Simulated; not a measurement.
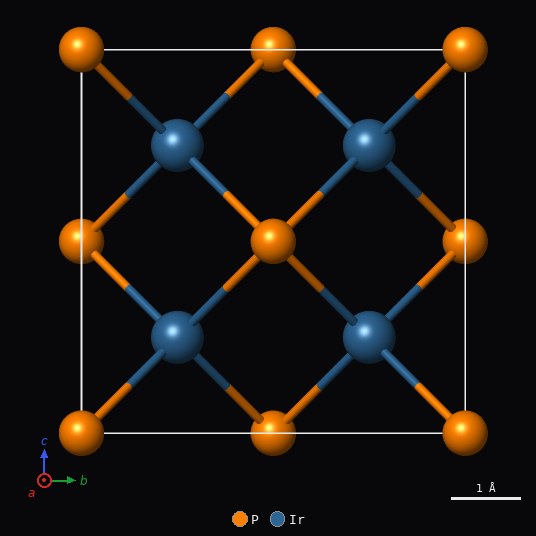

Structure drawing (ball-and-stick), viewed along the a axis. The frame is the conventional unit cell; atoms at its boundary are shown with their periodic copies.

Cell parameters: a = 5.59 Å, b = 5.59 Å, c = 5.59 Å, α = 90.00°, β = 90.00°, γ = 90.00°.

Treated as bonds: Ir–P up to 3.05 Å (cut-off distances).

The composition is PIr$_{2}$.

Q: What lattice type does the structure have?

A: Face-centred cubic.

Q: What is Ir bonded to?

A: Each Ir has four P in a tetrahedral arrangement at about 2.4 Å. Not all metal-metal contacts are counted.

Q: What is the topology of the bonding, in broad terms?

A: The bonds build a three-dimensional framework.

It derives from a structure as deposited in the Crystallography Open Database. Earlier steps of the study may have refined or changed the cell and positions. It went into a calculation with the program.

The PBE single point behind this (3 atoms in its input) took 32 s of wall time on one thread (processor not recorded). The program was a development build.
